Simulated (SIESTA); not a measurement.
## MoS2: 7 runs along one coordinate

System: MoS2 (3 atoms in the cell).
Method: Kohn-Sham DFT of a periodic cell, PBE, PseudoDojo 0.4 standard, converted to PSML, no spin polarisation (SIESTA 5.4.2).

The 7 runs differ only in the geometry, by an even scaling of the cell at fixed fractional positions. The structure derives from an entry of the Crystallography Open Database.

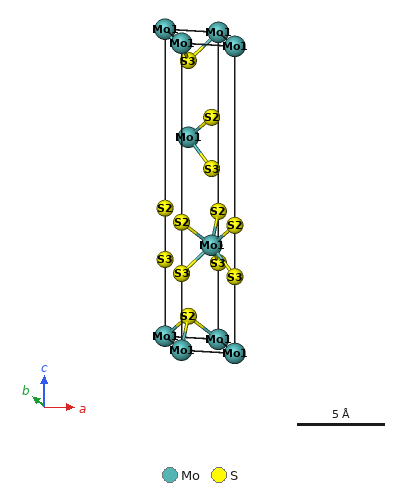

Figure 1. The structure of run 4 (ball-and-stick view of the cell 3 times as large as that of the calculation, set on its symmetry axes, seen slightly off an axis; atoms are numbered from 1 in the order of the input). An atom can appear more than once, as a periodic image.

**Input of run 4**
```
SystemName                      MoS2
SystemLabel                     MoS2
NumberOfSpecies                 2
NumberOfAtoms                   3
%block ChemicalSpeciesLabel
  1  42 Mo
  2  16 S
%endblock ChemicalSpeciesLabel
%include structure.fdf

%block kgrid.MonkhorstPack
   10   0   0  0.0
    0  10   0  0.0
    0   0  10  0.0
%endblock kgrid.MonkhorstPack
XC.Functional                   GGA
XC.Authors                      PBE
PAO.BasisSize                   DZP
PAO.EnergyShift                 0.003 Ry
Mesh.Cutoff                     800 Ry
OccupationFunction              FD
ElectronicTemperature           0.05 eV
MaxSCFIterations                120
SCF.MustConverge                false
SCF.Mixer.Method                Pulay
SCF.Mixer.Weight                0.25
SCF.Mixer.History               8
SCF.DM.Tolerance                5.0e-05
SCF.H.Tolerance                 1.0e-03 eV
WriteForces                     true
Charge.Mulliken                 end
Charge.Hirshfeld                end
Charge.Voronoi                  end
SaveRho                         true
SaveElectrostaticPotential      true
%block PAO.Basis
  Mo 5
  n=4 0 2
    3.234 0.000
  n=5 0 2
    8.986 0.000
  n=4 1 2
    3.729 0.000
  n=5 1 1
    8.986
  n=4 2 2
    6.762 0.000
%endblock PAO.Basis
```

**File structure.fdf of run 4**
```
LatticeConstant                 1.0 Ang
%block LatticeVectors
     1.5800000000     0.9122134253     6.1500000000
    -1.5800000000     0.9122134253     6.1500000000
     0.0000000000    -1.8244268506     6.1500000000
%endblock LatticeVectors
AtomicCoordinatesFormat         Fractional
%block AtomicCoordinatesAndAtomicSpecies
     0.0000000000     0.0000000000     0.0000000000  1  Mo
     0.4170000000     0.4170000000     0.4170000000  2  S
     0.2500000000     0.2500000000     0.2500000000  2  S
%endblock AtomicCoordinatesAndAtomicSpecies
```

Command:
```bash
siesta MoS2.fdf > MoS2.out 2>&1
```

Run 3 has the same physical settings and fractional positions; its lattice vectors (Å) are:
```
   1.569396    0.906091    6.108724
  -1.569396    0.906091    6.108724
   0.000000   -1.812182    6.108724
```

**Results, with one run withheld**

```csv
run,volume per atom (Å³),"free energy per atom, from the lowest run given (meV)",pressure (GPa),gap on the mesh (eV)
1,16.664,117.74,20.69,0.96
2,17.019,77.08,16.15,0.98
3,17.373,?,?,?
4,17.728,23.55,8.32,1.01
5,18.083,8.90,4.98,1.02
6,18.437,1.28,1.96,1.03
7,18.792,0.00,−0.76,1.03
```

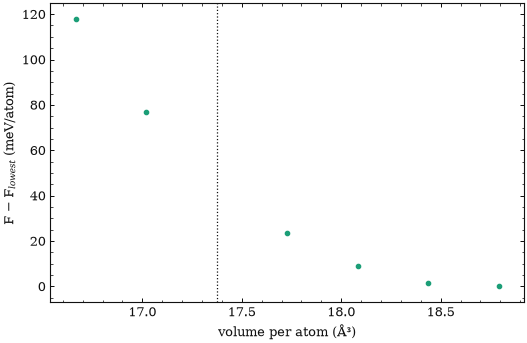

Figure 2. Free energy per atom of the runs given; the dotted line marks run 3.

Estimate the energy of run 3 from the others.

A cubic polynomial in V^(−2/3) (the Birch–Murnaghan form), fitted to the 6 runs given, misses them by at most 0.02 meV per atom. With x = V^(−2/3) − 0.14690 Å⁻², it reads F = 21.886 + 9055.1 x + 9.3069e+05 x² + 9.27e+05 x³ (meV per atom). At run 3 it gives 46.05 meV per atom, and the run itself gives 45.99. The slope of the fit gives a pressure −dF/dV of 12.03 GPa there, and the run prints 12.03 GPa. The fit has its minimum at 18.688 Å³ per atom, where V d²F/dV² gives 141 GPa. Cell shape and fractional positions are held, so this is the stiffness under even scaling; the relaxed bulk modulus wasn't computed and can be far lower in a crystal of layers, chains or molecules like this one. The gap on the mesh lies between 0.96 eV (run 1) and 1.03 eV (run 6); run 3 has 1.00 eV. These are gaps of this functional on this mesh, which can miss the band edges; they aren't the measured gap.

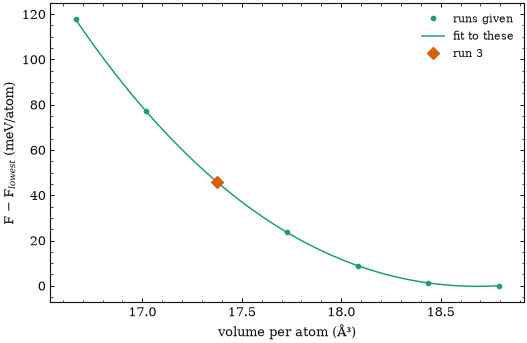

Figure 3. The fit and the withheld run.

**Some lines of the output (run 3)**
```
[...]
outcell: Cell volume (Ang**3)        :     52.1202
stepf: Fermi-Dirac step function
siesta: Etot    =     -2507.099080
siesta: FreeEng =     -2507.099081
        iscf     Eharris(eV)        E_KS(eV)     FreeEng(eV)     dDmax    Ef(eV) dHmax(eV)
siesta: E_KS(eV) =            -2514.6807
siesta: E_KS - E_eggbox =     -2514.6807
siesta: Etot    =     -2514.680714
siesta: FreeEng =     -2514.680715
siesta:         Fermi =      -4.368318
siesta: Cell volume =         52.120190 Ang**3
    Orbital volume contribution        =           2.858493 eV
```

Notes: Points of doubt noted for this run: mulliken charges of long orbitals. With a small basis of atomic orbitals these values can differ much from converged plane-wave results.

Cost: 6 of the runs behind this (PBE single point; inputs of 3 atoms) took 4.8 to 5.9 min of wall time each (median 5.4 min), on one thread of Arm Neoverse V1. Launch command of the longest: `siesta < MoS2.fdf > MoS2.out 2>&1`. The hosts were shared with other jobs, which can slow a run.
